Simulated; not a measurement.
**Mending a single-point calculation on Pt$_{3}$Te$_{4}$**

System: Pt$_{3}$Te$_{4}$ (R-3m, 7 atoms in the cell).
Method of run 1: DFT, PBE, plane waves, PAW, PAW set soft_1, no spin polarisation.

The structure derives from an entry of the Crystallography Open Database. The run did not end well. Text and figures count atoms from 1; the logs count them from 0 in places.

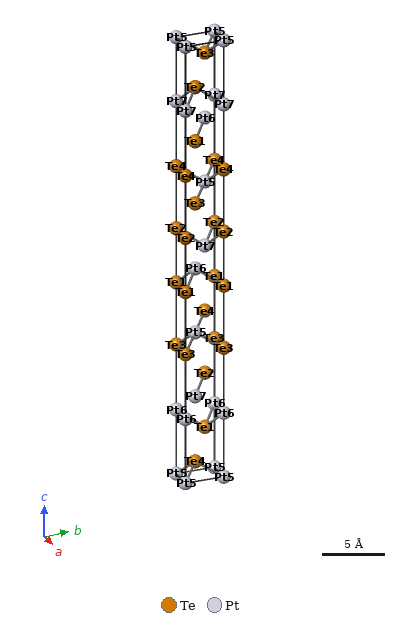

Fig. 1: The structure (ball-and-stick view of the cell 3 times as large as that of the calculation, set on its symmetry axes, seen slightly off an axis; atoms are numbered from 1 in the order of the input). An atom can appear more than once, as a periodic image.

Input, run 1:
```yaml
crystal:
  lattice:
    - [2.0399760311, 1.1777807107, 11.9905711159]
    - [-2.0399760311, 1.1777807107, 11.9905711159]
    - [0.0, -2.3555614215, 11.9905711159]
  atoms:
    - { symbol: Te, position: [0.4379551688, 0.4379551688, 0.4379551688] }
    - { symbol: Te, position: [0.5620448312, 0.5620448312, 0.5620448312] }
    - { symbol: Te, position: [0.2956084519, 0.2956084519, 0.2956084519] }
    - { symbol: Te, position: [0.7043915481, 0.7043915481, 0.7043915481] }
    - { symbol: Pt, position: [0.0, 0.0, 0.0] }
    - { symbol: Pt, position: [0.146594739, 0.146594739, 0.146594739] }
    - { symbol: Pt, position: [0.853405261, 0.853405261, 0.853405261] }
basis:
  ecutwfc: 420
kpoints:
  mp_grid: { grid: [12, 12, 12] }
hamiltonian:
  xc: pbe
  pseudopotentials: { kind: paw, paw: { folder: soft_1 } }
scf:
  occupations: { method: gaussian, width: 0.15 }
  max_iter: 1
output:
  forces: true
  eigenvalues: true
  stress: true
```

Command:
```bash
dft run input.yaml --threads 4 --pin off --max-ram 8192MiB --backend cpu --events-out ev --progress --plain --runs-dir out
```

Hardware: 4 threads of Arm Neoverse V1, 24 GiB of memory available, shared host.

Output, shortened to warnings, some set-up lines, iterations and results (run 1):
```
Error: did not converge after 1 iterations: dr2 = 2.40e1 (threshold 1.00e-7), under the density mixer `msr1`, which `scf.mixing.algorithm: auto` chose by the deck's other keys (type `scf.mixing.algorithm: msr1` to keep it); raise `scf.max_iter`, which need not help a stalled SCF, or adjust the mixing (`scf.mixing`) or, under a smearing, its width (`scf.occupations.width`, in either direction: …
Basis set: ecut = 420 eV, 3395 PW (Γ), FFT grids on a1−a3, a2−a3, a3, exchange–correlation on 60×60×180 points (8 copies of the dense FFT grid, shifted against one another)
Symmetry: 12 space group operations
k-points: 189 of 1728
Initial density: superposition of atomic densities (chi_scale 0.1, normalization cell, long waves kept (reshape's long-wave potential 0.44 eV rms))
[...]
SCF iter   1: F=—  HF=-65498.936084 eV  |F-HF|=—  |Δ(HF+E_count)|=         —  Δρ=7.88e-2  dr2=2.40e1  ethr=3.10e-3  ⟨swp⟩=8.4  Hψ=139896  notcnv=0
preconditioner: auto → Kerker (q_TF=auto, 2.560 Å⁻¹)  [metal: Δε(μ)=0.003 eV  Ē_g=7.947 eV  σ=0.150 eV  W_gap=0.01  n_scr=50 (ndim 8)  ℏωp=20.8 eV  f_vac=0.005  D(μ)=5.34/eV (n_scr^D=44)]
[...]
```

### Diagnose this run and give a change of the input that cures it.

A setting was made wrong on purpose: too few SCF iterations. The cap is below what the field needs. The run did not converge: “did not converge after 1 iterations: dr2 = 2.40e1 (threshold 1.00e-7), under the density mixer `msr1`, which `scf.mixing.algorithm: auto` chose by the deck's other keys (type `scf.mixing.algorithm: msr1` to keep it) …” Its last values are not results.

A run of the same system that converges differs from this input as follows (lines with − go, lines with + come):
```diff
-  max_iter: 1
```

Output, shortened to warnings, some set-up lines, iterations and results (run 2):
```
Basis set: ecut = 420 eV, 3395 PW (Γ), FFT grids on a1−a3, a2−a3, a3, exchange–correlation on 60×60×180 points (8 copies of the dense FFT grid, shifted against one another)
Symmetry: 12 space group operations
k-points: 189 of 1728
Initial density: superposition of atomic densities (chi_scale 0.1, normalization cell, long waves kept (reshape's long-wave potential 0.44 eV rms))
[...]
SCF iter   1: F=—  HF=-65498.930757 eV  |F-HF|=—  |Δ(HF+E_count)|=         —  Δρ=7.88e-2  dr2=2.39e1  ethr=3.10e-3  ⟨swp⟩=8.7  Hψ=56830  notcnv=0  defer=51
SCF iter   2: F=—  HF=-65496.983067 eV  |F-HF|=—  |Δ(HF+E_count)|=    1.95e0  Δρ=3.95e-2  dr2=7.70e0  ethr=3.10e-3  ⟨swp⟩=2.2  Hψ=19530  notcnv=0  defer=953
SCF iter   3: F=—  HF=-65496.318419 eV  |F-HF|=—  |Δ(HF+E_count)|=   6.65e-1  Δρ=6.44e-3  dr2=7.31e-1  ethr=3.10e-3  ⟨swp⟩=2.0  Hψ=17229  notcnv=0  defer=953
SCF iter   4: F=—  HF=-65496.282853 eV  |F-HF|=—  |Δ(HF+E_count)|=   3.56e-2  Δρ=1.74e-3  dr2=6.11e-2  ethr=6.20e-4  ⟨swp⟩=1.0  Hψ=15503  notcnv=0  defer=952
SCF iter   5: F=—  HF=-65496.279098 eV  |F-HF|=—  |Δ(HF+E_count)|=   3.75e-3  Δρ=7.85e-4  dr2=1.73e-2  ethr=5.18e-5  ⟨swp⟩=1.0  Hψ=12338  notcnv=0  defer=952
SCF iter   6: F=—  HF=-65496.277817 eV  |F-HF|=—  |Δ(HF+E_count)|=   1.28e-3  Δρ=3.58e-4  dr2=1.22e-3  ethr=1.47e-5  ⟨swp⟩=1.2  Hψ=12389  notcnv=0  defer=952
SCF iter   7: F=—  HF=-65496.277734 eV  |F-HF|=—  |Δ(HF+E_count)|=   8.26e-5  Δρ=1.47e-4  dr2=5.50e-5  ethr=1.04e-6  ⟨swp⟩=2.0  Hψ=21009  notcnv=0  defer=952
SCF iter   8: F=—  HF=-65496.277746 eV  |F-HF|=—  |Δ(HF+E_count)|=   1.22e-5  Δρ=4.57e-5  dr2=5.94e-6  ethr=4.66e-8  ⟨swp⟩=2.0  Hψ=21304  notcnv=0  defer=952
SCF iter   9: F=—  HF=-65496.277749 eV  |F-HF|=—  |Δ(HF+E_count)|=   3.18e-6  Δρ=1.48e-5  dr2=6.67e-7  ethr=5.04e-9  ⟨swp⟩=2.0  Hψ=17452  notcnv=0  defer=952
SCF iter  10: F=-65496.277750 eV  HF=-65496.277750 eV  |F-HF|=8.43e-9  |Δ(HF+E_count)|=   2.64e-7  Δρ=4.43e-6  dr2=5.57e-8  ethr=8.47e-11  ⟨swp⟩=14.3  Hψ=71123  notcnv=0
SCF 1 converged in 10 iterations: F = -65496.277750 eV  dr2 = 5.57e-8
SCF converged after 10 iterations
Free energy (F): -65496.277750 eV
Harris-Foulkes:  -65496.277750 eV  (|F-HF|=8.43e-9)
Internal energy: -65496.244338 eV  (E = F + TS)
E sigma→0 (E₀):  -65496.261044 eV
Entropy (-TS):   -0.033412 eV (-4.773 meV/atom)
Fermi energy:    13.012227 eV
--- Per-component energies (eV) ---
  E_band       = -1722.260396
  E_kinetic    = 2473.557046
  E_local      = -12631.065719  (includes V_loc(G=0)·N_el)
  E_nonlocal   = 869.651802
  E_hartree    = 5656.375677
  E_xc         = -1185.144235
  E_vxc        = -1219.372683  (∫ρ·V_xc dr)
  E_paw        = -47131.443644  (= ΣΔE_a)
  E_vpaw       = -2527.782208  (= ΣTr[D̂ρ^β])
  E_aug_tail   = 0.003667  (compensation charges beyond the density's cutoff)
  E_ewald      = -13548.178932
  E_smearing   = -0.033412  (= −TS)
  E_closure    = 0.000000  (closes the sum)
  Σ components = -65496.277750   (vs F -65496.277750, Δ=0.00e0)
--- Forces (eV/Å), atoms counted from 1 ---
  atom   1  Te     0.00000000    -0.00000000     1.91641794
  atom   2  Te    -0.00000000     0.00000000    -1.91641794
  atom   3  Te    -0.00000000    -0.00000000     0.02745710
  atom   4  Te     0.00000000     0.00000000    -0.02745710
  atom   5  Pt     0.00000000     0.00000000    -0.00000000
  atom   6  Pt     0.00000000     0.00000000    -0.71329532
  atom   7  Pt    -0.00000000    -0.00000000     0.71329532
  max |Σ_I F_I| component: 3.33e-16 eV/Å
--- Stress (GPa, compression-positive) ---
       -4.658825      -0.000000       0.000000
       -0.000000      -4.658825      -0.000000
        0.000000      -0.000000      -4.153513
  P = ⅓ Tr σ = -4.4904 GPa (-44.904 kbar)
```

The two runs side by side:

```tsv
quantity	run 1	run 2
outcome	not converged	converged
free energy per atom (eV)	–	−9356.6111
gap on the mesh (eV)	–	0.00
pressure (GPa)	–	−4.49
volume per atom (Å³)	–	24.69
largest force (eV/Å)	–	1.916
SCF iterations	–	10
irreducible k-points	–	189
plane waves at Γ	–	3395
wall time (shared host)	15 s	33 s
```

Notes on run 2: Spin–orbit coupling is left out, which matters for Pt.
